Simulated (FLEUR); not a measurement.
## A series of single points on BeTe

System: BeTe (2 atoms in the cell).
Method: Kohn-Sham DFT of a periodic cell, PBEsol, all-electron, no spin polarisation (FLEUR MaX-R8.1 (later development tree)).

The 5 runs differ only in the geometry, by an even scaling of the cell at fixed fractional positions. The structure derives from an entry of the Crystallography Open Database.

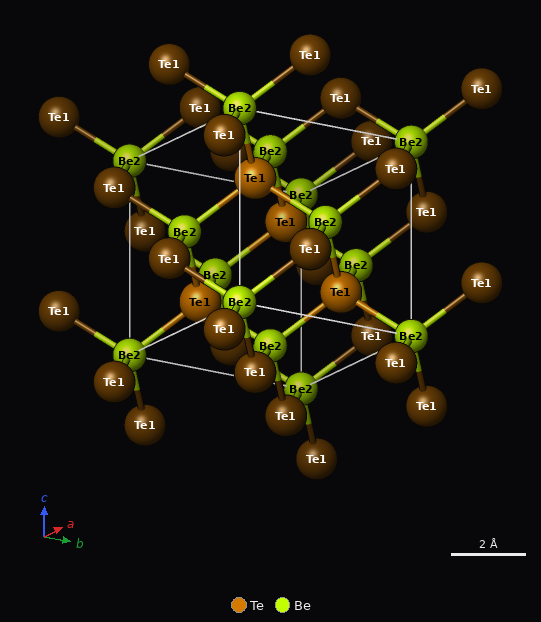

Figure 1. The structure of run 3 (ball-and-stick view of the cell 4 times as large as that of the calculation, set on its symmetry axes, seen at an oblique angle; neighbours outside the cell are drawn fainter; atoms are numbered from 1 in the order of the input).

### Input of run 3
```
<?xml version="1.0" encoding="UTF-8" standalone="no"?>
<fleurInput fleurInputVersion="0.39">
   <comment>
      BeTe                                                                                                
   </comment>
   <calculationSetup>
      <cutoffs Kmax="4.21" Gmax="13.1" GmaxXC="13.1" numbands="0"/>
      <scfLoop itmax="60" minDistance="0.00001" maxIterBroyd="15" imix="Anderson" alpha="0.05" precondParam="0.0" spinf="2.0" sdNocoIR="T"/>
      <coreElectrons ctail="T" frcor="F" kcrel="0" coretail_lmax="0"/>
      <xcFunctional name="PBEs" relativisticCorrections="F"/>
      <magnetism jspins="1"/>
      <soc l_soc="F" theta="0.0" phi="0.0" spav="F"/>
      <expertModes spex="0" secvar="F"/>
      <geometryOptimization l_f="F" forcealpha="1.0" forcemix="BFGS" epsdisp="0.00001" epsforce="0.00001"/>
      <ldaU l_linMix="F" mixParam="0.05" spinf="1.0"/>
   </calculationSetup>
   <cell>
      <bzIntegration valenceElectrons="26.0" mode="hist" fermiSmearingEnergy="0.00183747">
         <kPointListSelection listName="default-1"/>
         <!-- k-points included here -->
         <xi:include xmlns:xi="http://www.w3.org/2001/XInclude" href="kpts.xml"> </xi:include>
      </bzIntegration>
      <!-- symmetry operations included here -->
      <xi:include xmlns:xi="http://www.w3.org/2001/XInclude" href="sym.xml"> </xi:include>
      <bulkLattice scale="1.0000000000">
         <bravaisMatrix>
            <row-1>    0.0000000000000000     5.2345413651419994     5.2345413651419994</row-1>
            <row-2>    5.2345413651419994     0.0000000000000000     5.2345413651419994</row-2>
            <row-3>    5.2345413651419994     5.2345413651419994     0.0000000000000000</row-3>
         </bravaisMatrix>
      </bulkLattice>
   </cell>
   <atomSpecies>
      <species name="Tellurium (Te)" element="Te" atomicNumber="52">
         <mtSphere radius="2.36" gridPoints="807" logIncrement="0.016"/>
         <atomicCutoffs lmax="10" lnonsphr="8"/>
         <electronConfig flipSpins="F">
            <coreConfig>(1s1/2) (2s1/2) (2p1/2) (2p3/2) (3s1/2) (3p1/2) (3p3/2) (4s1/2) (3d3/2) (3d5/2)</coreConfig>
            <valenceConfig>(4p1/2) (4p3/2) (5s1/2) (4d3/2) (4d5/2) (5p1/2) (5p3/2)</valenceConfig>
            <stateOccupation state="(5p1/2)" spinUp="0.666667" spinDown="0.666667"/>
            <stateOccupation state="(5p3/2)" spinUp="1.333333" spinDown="1.333333"/>
         </electronConfig>
         <energyParameters s="5" p="5" d="5" f="4"/>
         <lo type="SCLO" l="1" n="4" eDeriv="0"/>
         <lo type="SCLO" l="1" n="4" eDeriv="1"/>
         <lo type="SCLO" l="2" n="4" eDeriv="0"/>
         <lo type="SCLO" l="2" n="4" eDeriv="1"/>
         <lo type="SCLO" l="0" n="5" eDeriv="2"/>
         <lo type="SCLO" l="3" n="4" eDeriv="2"/>
      </species>
      <species name="Beryllium (Be)" element="Be" atomicNumber="4">
         <mtSphere radius="1.71" gridPoints="583" logIncrement="0.017"/>
         <atomicCutoffs lmax="8" lnonsphr="6"/>
         <electronConfig flipSpins="F">
            <coreConfig></coreConfig>
            <valenceConfig>(1s1/2) (2s1/2)</valenceConfig>
         </electronConfig>
         <energyParameters s="2" p="2" d="3" f="4"/>
         <lo type="SCLO" l="0" n="1" eDeriv="0"/>
         <lo type="SCLO" l="1" n="2" eDeriv="2"/>
         <lo type="SCLO" l="2" n="3" eDeriv="2"/>
      </species>
   </atomSpecies>
   <atomGroups>
      <atomGroup species="Tellurium (Te)">
         <relPos label="                   1">-1.000/4.000 -1.000/4.000 -1.000/4.000</relPos>
         <force calculate="T" relaxXYZ="TTT"/>
      </atomGroup>
      <atomGroup species="Beryllium (Be)">
         <relPos label="                   2">.0000000000 .0000000000 .0000000000</relPos>
         <force calculate="T" relaxXYZ="TTT"/>
      </atomGroup>
   </atomGroups>
   <output dos="F" band="F" slice="F">
      <checks vchk="F" cdinf="F"/>
      <bandDOS minEnergy="-.5*Htr" maxEnergy="0.5*Htr" sigma="0.015" storeEVData="T"/>
      <vacuumDOS vacdos="F" integ="F" star="F" nstars="0" locx1="0.0" locy1="0.0" locx2="0.0" locy2="0.0" nstm="0" tworkf="0.0"/>
      <unfoldingBand unfoldBand="F" supercellX="1" supercellY="1" supercellZ="1"/>
      <plotting iplot="0" polar="F">
         <plot TwoD="T" vec1="  1.0  0.0  0.0" vec2="  0.0  1.0  0.0" vec3="  0.0  0.0  1.0" zero="  0.0  0.0  0.0" file="plot"/>
      </plotting>
      <chargeDensitySlicing numkpt="0" minEigenval="0.0" maxEigenval="0.0" nnne="0" pallst="F"/>
      <specialOutput eonly="F"/>
      <moessbauerParams electricFieldGradient="T" isomerShift="T" coreHyperfine="T" valenceHyperfine="T"/>
      <magneticCircularDichroism mcd="F" energyLo="-10.0" energyUp="0.0"/>
   </output>
  <!-- We include the file relax.xml here to enable relaxations (see documentation) -->
  <xi:include xmlns:xi="http://www.w3.org/2001/XInclude" href="relax.xml"> <xi:fallback/> </xi:include>
</fleurInput>
```

Command:
```bash
inpgen -f crystal.txt -profile fastHighL; fleur_MPI
```

Lattice vectors (Å) and fractional positions of run 3:
```
   0.000000    2.770000    2.770000
   2.770000    0.000000    2.770000
   2.770000    2.770000    0.000000
Te  0.750000  0.750000  0.750000
Be  0.000000  0.000000  0.000000
```

Run 2 has the same physical settings and fractional positions; its lattice vectors (Å) are:
```
   0.000000    2.732563    2.732563
   2.732563    0.000000    2.732563
   2.732563    2.732563    0.000000
```

### Results, with one run withheld

```csv
run,volume per atom (Å³),"free energy per atom, from the lowest run given (meV)",gap on the mesh (eV)
1,19.979,41.17,1.58
2,20.404,?,?
3,21.254,5.04,1.75
4,22.104,0.00,1.84
5,22.529,2.18,1.89
```

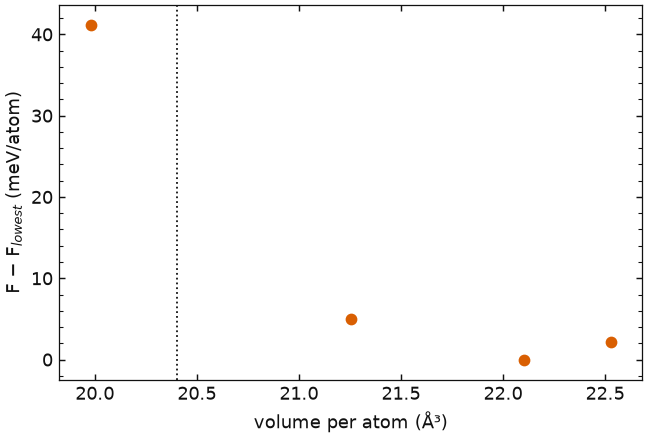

Figure 2. Free energy per atom of the runs given; the dotted line marks run 2.

Fit the runs given and predict run 2.

A quadratic polynomial in V^(−2/3) (the Birch–Murnaghan form), fitted to the 4 runs given, misses them by under 0.01 meV per atom. With x = V^(−2/3) − 0.12962 Å⁻², it reads F = 2.8962 + 2615.5 x + 5.7485e+05 x² (meV per atom). At run 2 it gives 24.80 meV per atom, and the run itself gives 24.77. The fit has its minimum at 22.005 Å³ per atom, where V d²F/dV² gives 60.3 GPa: the bulk modulus at this level, since symmetry fixes the shape and the positions. The gap on the mesh goes, without turning, from 1.58 eV in run 1 to 1.89 eV in run 5; run 2 has 1.64 eV. These are gaps of this functional on this mesh, which can miss the band edges; they aren't the measured gap.

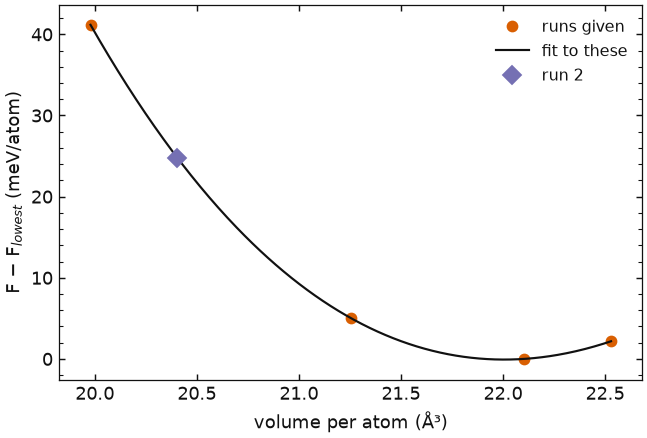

Figure 3. The fit and the withheld run.

### End of the output (run 2)
```
[...]

 Iteration:     7   Distance:       0.06466954 me/bohr^3
Nuclear radius smaller than smallest radial mesh point for atom type 2 -- skipping its core isomer shift
Nuclear radius smaller than smallest radial mesh point for atom type 2 -- skipping its isomer shift

 Iteration:     8   Distance:       0.01450649 me/bohr^3
Nuclear radius smaller than smallest radial mesh point for atom type 2 -- skipping its core isomer shift
Nuclear radius smaller than smallest radial mesh point for atom type 2 -- skipping its isomer shift

 Iteration:     9   Distance:       0.00251787 me/bohr^3
Nuclear radius smaller than smallest radial mesh point for atom type 2 -- skipping its core isomer shift
Nuclear radius smaller than smallest radial mesh point for atom type 2 -- skipping its isomer shift

 Iteration:    10   Distance:       0.00155652 me/bohr^3
Nuclear radius smaller than smallest radial mesh point for atom type 2 -- skipping its core isomer shift
Nuclear radius smaller than smallest radial mesh point for atom type 2 -- skipping its isomer shift

 Iteration:    11   Distance:       0.00015406 me/bohr^3
Nuclear radius smaller than smallest radial mesh point for atom type 2 -- skipping its core isomer shift
Nuclear radius smaller than smallest radial mesh point for atom type 2 -- skipping its isomer shift

 Iteration:    12   Distance:       0.00015608 me/bohr^3
Nuclear radius smaller than smallest radial mesh point for atom type 2 -- skipping its core isomer shift
Nuclear radius smaller than smallest radial mesh point for atom type 2 -- skipping its isomer shift

 Iteration:    13   Distance:       0.00001628 me/bohr^3
Nuclear radius smaller than smallest radial mesh point for atom type 2 -- skipping its core isomer shift
Nuclear radius smaller than smallest radial mesh point for atom type 2 -- skipping its isomer shift

 Iteration:    14   Distance:       0.00000114 me/bohr^3

 ********************************************************************
 Run finished successfully
 Stop message:
   all done
 ********************************************************************
```

Run times: 5 timed runs behind this (PBEsol equation of state; inputs of 2 atoms) needed 24 to 29 s of wall time each (median 27 s), on one thread of Intel Xeon 6975P-C (Granite Rapids). The hosts were shared with other jobs, which can slow a run.
